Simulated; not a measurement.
# HfRu (P1): relaxation of the atoms with LDA

Aim: the relaxation of the atoms of HfRu with LDA.

All numbers are computed with an electronic-structure code; they aren't measurements. Logs are shortened: lines on timing, memory, paths and dates and some standing lists are left out, and cuts for length are marked.

### 1 The cell of the first run

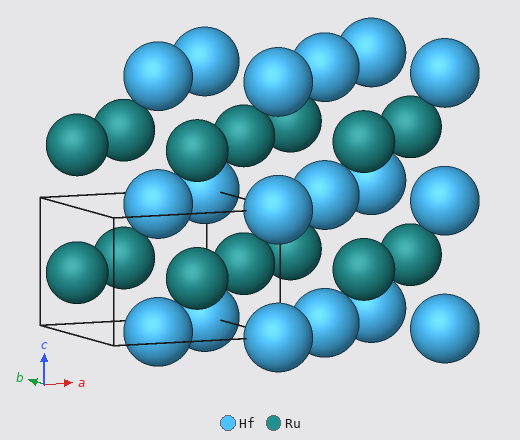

The structure, seen slightly off an axis (hafnium blue, ruthenium teal).

### 2 Relaxation of the atoms, LDA (atoms moved at random, drawn with an rms of 0.05 Å)

input.yaml

```yaml
crystal:
  lattice:
    - [3.233, 0.0, 0.0]
    - [0.0, 3.233, 0.0]
    - [0.0, 0.0, 3.233]
  atoms:
    - { symbol: Hf, position: [-0.005279, -0.01073, 0.013703] }
    - { symbol: Ru, position: [0.491722, 0.502625, 0.499547] }
kpoints:
  mp_grid: { grid: [8, 8, 8] }
scf:
  occupations: { method: methfessel_paxton, width: 0.2 }
hamiltonian:
  xc: lda
  pseudopotentials: { kind: all_electron, lapw: { basis_error: 0.001 } }
output:
  forces: true
  stress: true
relax:
  f_tol: 0.005
  max_steps: 60
```

Potentials or basis: all-electron LAPW, scalar-relativistic.

Started as:

```sh
dft run input.yaml --threads 1 --pin off --max-ram 3072MiB --backend cpu --events-out ev --progress --plain --runs-dir out
```

The program printed:

```text
Warning: RAYON_NUM_THREADS=1 ignored (pool sized by the plan → 1); use --threads N
The last accepted step is kept in <dir> (removed where the run ends without a failure and the disk answers)
LAPW: plane waves up to 8.855 Å⁻¹, error target 1.0e-3 eV per atom; small_component_spin mean_spin; Ru in spheres of 1.287 Å, 32 of its electrons in bands, Dirac shells []; Hf in spheres of 1.374 Å, 42 of its electrons in bands, Dirac shells [] (how accurate: hamiltonian.pseudopotentials.lapw.basis_error, Limitations)
Engine: dft, aarch64-unknown-linux-gnu
Pseudopotentials: kind: all_electron
Pseudopotential: Hf, LAPW, valence charge 42, lapw/all_electron/scalar/gaussian/Hf, Koelling and Harmon's equation, gaussian nucleus
Pseudopotential: Ru, LAPW, valence charge 32, lapw/all_electron/scalar/gaussian/Ru, Koelling and Harmon's equation, gaussian nucleus
Functional definition: SPW92
  exchange = slater_x
  correlation = pw_c
Crystal: 2 atoms, lattice volume = 33.792 Å³
Basis set: ecut = 298.72218105513946 eV, 389 PW (Γ), exchange–correlation at level 2
Bands: 45, of which v1, the nominal top of the filled ones, is band 37 counted from 1 (36 counted from 0)
Symmetry: 1 space group operations
Space group: P1 (ITA 1), of the structure as read, at distance tolerance 3.2e-5 Å
k-points: 260 of 512 (time reversal used)
Non-local potential: Hf, projectors of the file, none
Non-local potential: Ru, projectors of the file, none
Initial density: superposition of atomic densities (chi_scale 0.1, normalization cell, long waves kept (reshape's long-wave potential 0.00 eV rms))
Initial wavefunctions: plane waves of lowest kinetic energy (no species holds an atomic orbital)
Functional: x = slater, c = lda
iter 1 solved again at ethr=1.29e-3 eV; its pass at ethr=1.00e-1 eV (dr2=9.55e-1 eV) is discarded
SCF iter   1: F=—  HF=-533183.161103 eV  |F-HF|=—  |Δ(HF+E_count)|=         —  Δρ=5.47e-2  dr2=9.56e-1  ethr=1.29e-3  ⟨swp⟩=2.0  Hψ=69729  notcnv=0
preconditioner: auto → Resta (q_TF=auto, 3.109 Å⁻¹)  ε∞=5.4  [insulator: Δε(μ)=0.139 eV  Ē_g=17.220 eV  σ=0.200 eV  W_gap=0.52  n_scr=18 (ndim 8)  ℏωp=36.1 eV  f_vac=0.000  D(μ)=0.39/eV (n_scr^D=0)  ε∞_Penn≈5.4]
SCF iter   2: F=—  HF=-533183.418745 eV  |F-HF|=—  |Δ(HF+E_count)|=   2.58e-1  S|Δr|=    0.00e0  Δρ=6.99e-2  dr2=3.33e0  ethr=1.29e-3  ⟨swp⟩=2.0  Hψ=35487  notcnv=0
preconditioner: auto → Kerker (q_TF=auto, 3.109 Å⁻¹)  [metal: Δε(μ)=0.103 eV  Ē_g=17.431 eV  σ=0.200 eV  W_gap=0.39  n_scr=18 (ndim 8)  ℏωp=36.1 eV  f_vac=0.000  D(μ)=1.14/eV (n_scr^D=6)]
SCF iter   3: F=—  HF=-533182.409177 eV  |F-HF|=—  |Δ(HF+E_count)|=    1.01e0  S|Δr|=    0.00e0  Δρ=2.42e-2  dr2=3.53e-1  ethr=1.29e-3  ⟨swp⟩=2.0  Hψ=30345  notcnv=0
SCF iter   4: F=—  HF=-533182.337408 eV  |F-HF|=—  |Δ(HF+E_count)|=   7.18e-2  S|Δr|=    0.00e0  Δρ=9.48e-3  dr2=6.04e-2  ethr=4.78e-4  ⟨swp⟩=2.0  Hψ=32443  notcnv=0
SCF iter   5: F=—  HF=-533182.308989 eV  |F-HF|=—  |Δ(HF+E_count)|=         —  Δρ=5.06e-3  dr2=9.59e-3  ethr=8.16e-5  ⟨swp⟩=2.0  Hψ=34431  notcnv=0
the basis was enlarged: its passes take 264.8 KiB over the memory plan, 1 of 1 planned eigensolver slots
SCF iter   6: F=—  HF=-533182.313187 eV  |F-HF|=—  |Δ(HF+E_count)|=   4.20e-3  S|Δr|=    0.00e0  Δρ=4.06e-3  dr2=5.44e-3  ethr=1.30e-5  ⟨swp⟩=2.0  Hψ=34453  notcnv=0
SCF iter   7: F=—  HF=-533182.309379 eV  |F-HF|=—  |Δ(HF+E_count)|=   3.81e-3  S|Δr|=    0.00e0  Δρ=2.15e-3  dr2=3.28e-3  ethr=7.34e-6  ⟨swp⟩=2.0  Hψ=34264  notcnv=0
iter 8 solved again at ethr=1.02e-7 eV; its pass at ethr=4.43e-6 eV (dr2=7.55e-5 eV) is discarded
SCF iter   8: F=—  HF=-533182.308562 eV  |F-HF|=—  |Δ(HF+E_count)|=   8.17e-4  S|Δr|=    0.00e0  Δρ=4.07e-4  dr2=7.55e-5  ethr=1.02e-7  ⟨swp⟩=2.0  Hψ=58050  notcnv=0
SCF iter   9: F=—  HF=-533182.308551 eV  |F-HF|=—  |Δ(HF+E_count)|=   1.09e-5  S|Δr|=    0.00e0  Δρ=1.68e-4  dr2=9.63e-6  ethr=1.02e-7  ⟨swp⟩=2.0  Hψ=34440  notcnv=0
SCF iter  10: F=—  HF=-533182.308551 eV  |F-HF|=—  |Δ(HF+E_count)|=   3.41e-7  S|Δr|=    0.00e0  Δρ=9.21e-5  dr2=6.00e-6  ethr=1.30e-8  ⟨swp⟩=2.0  Hψ=34440  notcnv=0
SCF iter  11: F=-533182.308550 eV  HF=-533182.308550 eV  |F-HF|=5.29e-7  |Δ(HF+E_count)|=   1.02e-6  S|Δr|=    0.00e0  Δρ=2.42e-5  dr2=3.73e-7  ethr=8.10e-9  ⟨swp⟩=2.0  Hψ=34442  notcnv=0
SCF 1 converged in 11 iterations: F = -533182.308550 eV  dr2 = 3.73e-7
relax step   1: F+E_penalty+E_count = -533182.30854989 eV  Δ(F+E_penalty+E_count) = +0.000e0 eV  max|allowed force component| = 2.626e-1 eV/Å  Δτ_max = 0.0000 Å  (11 SCF iters, dr2 threshold 6.25e-7 eV, accepted)
Initial density: handed on by an earlier stage of this run
Initial wavefunctions: those handed on with the density
iter 1 solved again at ethr=5.60e-5 eV; its pass at ethr=1.00e-1 eV (dr2=4.15e-2 eV) is discarded
SCF iter   1: F=—  HF=-533182.333187 eV  |F-HF|=—  |Δ(HF+E_count)|=         —  Δρ=7.50e-3  dr2=4.25e-2  ethr=5.60e-5  ⟨swp⟩=3.0  Hψ=56503  notcnv=0
preconditioner: auto → Kerker (q_TF=auto, 3.109 Å⁻¹)  [metal: Δε(μ)=0.147 eV  Ē_g=17.665 eV  σ=0.200 eV  W_gap=0.48  n_scr=18 (ndim 8)  ℏωp=36.1 eV  f_vac=0.000  D(μ)=0.82/eV (n_scr^D=6)]
SCF iter   2: F=—  HF=-533182.325265 eV  |F-HF|=—  |Δ(HF+E_count)|=   7.92e-3  S|Δr|=    0.00e0  Δρ=5.08e-3  dr2=1.99e-2  ethr=5.60e-5  ⟨swp⟩=2.0  Hψ=34421  notcnv=0
iter 3 solved again at ethr=1.97e-6 eV; its pass at ethr=2.68e-5 eV (dr2=1.46e-3 eV) is discarded
SCF iter   3: F=—  HF=-533182.319124 eV  |F-HF|=—  |Δ(HF+E_count)|=   6.14e-3  S|Δr|=    0.00e0  Δρ=1.43e-3  dr2=1.46e-3  ethr=1.97e-6  ⟨swp⟩=2.0  Hψ=57520  notcnv=0
SCF iter   4: F=—  HF=-533182.320534 eV  |F-HF|=—  |Δ(HF+E_count)|=   1.41e-3  S|Δr|=    0.00e0  Δρ=3.08e-3  dr2=5.79e-3  ethr=1.97e-6  ⟨swp⟩=2.0  Hψ=34437  notcnv=0
SCF iter   5: F=—  HF=-533182.318665 eV  |F-HF|=—  |Δ(HF+E_count)|=   1.87e-3  S|Δr|=    0.00e0  Δρ=1.27e-4  dr2=4.44e-6  ethr=1.97e-6  ⟨swp⟩=2.0  Hψ=33329  notcnv=0
SCF iter   6: F=—  HF=-533182.318665 eV  |F-HF|=—  |Δ(HF+E_count)|=   5.20e-7  S|Δr|=    0.00e0  Δρ=8.55e-5  dr2=2.91e-6  ethr=6.00e-9  ⟨swp⟩=2.1  Hψ=34468  notcnv=0
SCF iter   7: F=-533182.318661 eV  HF=-533182.318664 eV  |F-HF|=3.66e-6  |Δ(HF+E_count)|=   9.76e-7  S|Δr|=    0.00e0  Δρ=4.83e-5  dr2=9.55e-7  ethr=3.94e-9  ⟨swp⟩=2.0  Hψ=34439  notcnv=0
SCF 2 converged in 7 iterations: F = -533182.318661 eV  dr2 = 9.55e-7
relax step   2: F+E_penalty+E_count = -533182.31866070 eV  Δ(F+E_penalty+E_count) = -1.011e-2 eV  max|allowed force component| = 9.420e-2 eV/Å  Δτ_max = 0.0433 Å  (7 SCF iters, dr2 threshold 4.31e-6 eV, accepted)
SCF iter   1: F=—  HF=-533182.321180 eV  |F-HF|=—  |Δ(HF+E_count)|=         —  Δρ=2.00e-3  dr2=2.99e-3  ethr=4.08e-5  ⟨swp⟩=3.0  Hψ=38536  notcnv=0
preconditioner: auto → Kerker (q_TF=auto, 3.109 Å⁻¹)  [metal: Δε(μ)=0.147 eV  Ē_g=17.666 eV  σ=0.200 eV  W_gap=0.48  n_scr=18 (ndim 8)  ℏωp=36.1 eV  f_vac=0.000  D(μ)=0.82/eV (n_scr^D=6)]
SCF iter   2: F=—  HF=-533182.320624 eV  |F-HF|=—  |Δ(HF+E_count)|=   5.56e-4  S|Δr|=    0.00e0  Δρ=1.35e-3  dr2=1.40e-3  ethr=4.05e-6  ⟨swp⟩=2.0  Hψ=34439  notcnv=0
SCF iter   3: F=—  HF=-533182.320216 eV  |F-HF|=—  |Δ(HF+E_count)|=   4.08e-4  S|Δr|=    0.00e0  Δρ=4.52e-4  dr2=1.41e-4  ethr=1.89e-6  ⟨swp⟩=2.0  Hψ=34440  notcnv=0
SCF iter   4: F=—  HF=-533182.320267 eV  |F-HF|=—  |Δ(HF+E_count)|=   5.08e-5  S|Δr|=    0.00e0  Δρ=6.98e-4  dr2=3.05e-4  ethr=1.91e-7  ⟨swp⟩=2.0  Hψ=34439  notcnv=0
iter 5 solved again at ethr=1.05e-8 eV; its pass at ethr=1.91e-7 eV (dr2=7.77e-6 eV) is discarded
SCF iter   5: F=—  HF=-533182.320174 eV  |F-HF|=—  |Δ(HF+E_count)|=   9.31e-5  S|Δr|=    0.00e0  Δρ=1.23e-4  dr2=7.78e-6  ethr=1.05e-8  ⟨swp⟩=2.0  Hψ=58063  notcnv=0
SCF iter   6: F=-533182.320158 eV  HF=-533182.320158 eV  |F-HF|=1.18e-7  |Δ(HF+E_count)|=   1.62e-5  S|Δr|=    0.00e0  Δρ=4.13e-5  dr2=5.36e-7  ethr=1.05e-8  ⟨swp⟩=2.0  Hψ=34439  notcnv=0
SCF 3 converged in 6 iterations: F = -533182.320158 eV  dr2 = 5.36e-7
relax step   3: F+E_penalty+E_count = -533182.32015787 eV  Δ(F+E_penalty+E_count) = -1.497e-3 eV  max|allowed force component| = 6.423e-4 eV/Å  Δτ_max = 0.0115 Å  (6 SCF iters, dr2 threshold 5.55e-7 eV, accepted)
iter 1 solved again at ethr=6.02e-10 eV; its pass at ethr=1.00e-1 eV (dr2=4.45e-7 eV) is discarded
SCF iter   1: F=—  HF=-533182.320158 eV  |F-HF|=—  |Δ(HF+E_count)|=         —  Δρ=3.85e-5  dr2=4.45e-7  ethr=6.02e-10  ⟨swp⟩=2.0  Hψ=48479  notcnv=0
SCF iter   2: F=—  HF=-533182.320158 eV  |F-HF|=—  |Δ(HF+E_count)|=   2.63e-8  S|Δr|=    0.00e0  Δρ=2.72e-5  dr2=2.35e-7  ethr=6.02e-10  ⟨swp⟩=2.0  Hψ=34439  notcnv=0
SCF iter   3: F=—  HF=-533182.320158 eV  |F-HF|=—  |Δ(HF+E_count)|=   6.10e-8  S|Δr|=    0.00e0  Δρ=2.01e-5  dr2=2.14e-7  ethr=3.17e-10  ⟨swp⟩=2.0  Hψ=34439  notcnv=0  recentre
iter 4 solved again at ethr=2.78e-11 eV; its pass at ethr=2.89e-10 eV (dr2=2.05e-8 eV) is discarded
SCF iter   4: F=—  HF=-533182.320158 eV  |F-HF|=—  |Δ(HF+E_count)|=   8.59e-8  S|Δr|=    0.00e0  Δρ=6.44e-6  dr2=2.05e-8  ethr=2.78e-11  ⟨swp⟩=2.0  Hψ=58218  notcnv=0
SCF iter   5: F=-533182.320158 eV  HF=-533182.320158 eV  |F-HF|=7.92e-9  |Δ(HF+E_count)|=   4.66e-9  S|Δr|=    0.00e0  Δρ=3.09e-6  dr2=4.37e-9  ethr=2.78e-11  ⟨swp⟩=2.0  Hψ=34439  notcnv=0
SCF 4 converged in 5 iterations: F = -533182.320158 eV  dr2 = 4.37e-9
relax step   4: F+E_penalty+E_count = -533182.32015792 eV  Δ(F+E_penalty+E_count) = -5.495e-8 eV  max|allowed force component| = 7.025e-4 eV/Å  Δτ_max = 0.0000 Å  (5 SCF iters, accepted)
SCF converged after 5 iterations
Stability not checked: this state was not tested for a lower state beside it, because cold or Methfessel-Paxton smearing, or corrected tetrahedra, fill the levels in a way that the test cannot read (fill_not_monotonic; see scf.lower_state_search)
Free energy (F): -533182.320158 eV
Harris-Foulkes:  -533182.320158 eV  (|F-HF|=7.92e-9)
Internal energy: -533182.319319 eV  (E = F + TS)
E sigma→0 (E₀):  -533182.319948 eV
Entropy (-TS):   -0.000839 eV (-0.420 meV/atom)
Fermi energy:    23.621618 eV
Step filling:    the computed levels leave a gap of 0.0203 eV = 0.1 smearing widths at the electron count; against every level under it full and every level over it empty, smearing changes F+E_penalty+E_count by -1.577 meV and its σ→0 estimate by -1.367 meV
--- Per-component energies (eV) ---
  E_band       = -8764.279260
  E_kinetic    = 584133.957367
  E_xc         = -11689.318869
  E_electrostatic = -1105626.957816  (all electrons and nuclei)
  E_smearing   = -0.000839  (= −TS)
  E_closure    = 0.000000  (closes the sum)
  E_atoms      = -533161.980300  (free atoms, spherical and without spin; not in F)
  Σ components = -533182.320158   (vs F -533182.320158, Δ=0.00e0)
  Basis errors (estimates in eV, not in F): energy 3.0e-4 per atom: plane waves 2.5e-4 (1.4e-4 summed), levels above the bands 0.0e0, relativity 1.1e-8, radial functions 4.0e-5, core shells 1.2e-7; eigenvalues (radial functions only) 1.3e-6; not estimated: angular momenta, meshes, grids; target (lapw.basis_error) 1.0e-3; muffin-tin radii Ru 1.287 Å, Hf 1.374 Å
--- Forces (eV/Å), atoms counted from 1 ---
  atom   1  Hf    -0.00028255     0.00070813    -0.00067943
  atom   2  Ru     0.00028016    -0.00069692     0.00066745
  max |Σ_I F_I| component: 1.20e-5 eV/Å
--- Stress (GPa, compression-positive) ---
       -9.705095      -0.000001       0.000001
       -0.000001      -9.705091      -0.000001
        0.000001      -0.000001      -9.705089
  P = ⅓ Tr σ = -9.7051 GPa (-97.051 kbar)
--- Relaxed structure (4 steps of the walk, 4 accepted, 0 SCFs on fresh bases) ---
  F+E_penalty+E_count = -533182.32015792 eV   max|allowed force component| = 7.025e-4 eV/Å
  atoms:
    - { symbol: Hf, position: [-0.006770741430858462, -0.0040721997271026735, 0.006643956343585505] }
    - { symbol: Ru, position: [0.4932137414308584, 0.4959671997271026, 0.5066060436564145] }
```

Wall time 8.4 min (1 thread of Arm Neoverse V2, shared host); peak memory 0.97 GiB.

What came out:

| Quantity | Value |
| --- | --- |
| Free energy | -533182.3202 eV |
| Energy gained by relaxing | 5.8 meV/atom |
| Ionic steps | 4 |
| Pressure after relaxing | -9.7 GPa |

Step by step:
```csv
step,energy change (eV),largest force (eV/Å)
1,0.0000,0.3653
2,-0.0101,0.1305
3,-0.0116,0.0010
4,-0.0116,0.0010
```

Final structure:
```
CELL_PARAMETERS angstrom
3.23300 0.00000 0.00000
0.00000 3.23300 0.00000
0.00000 0.00000 3.23300
ATOMIC_POSITIONS crystal
Hf 0.99323 0.99593 0.00664
Ru 0.49321 0.49597 0.50661
```

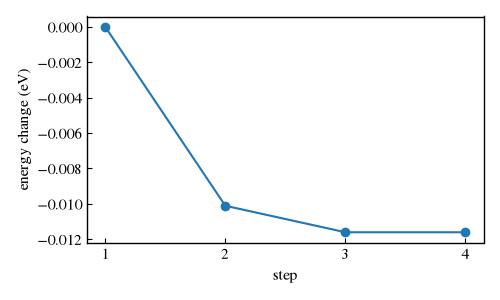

Energy along the run.

Spin-orbit coupling is left out, which matters for the levels of Hf.
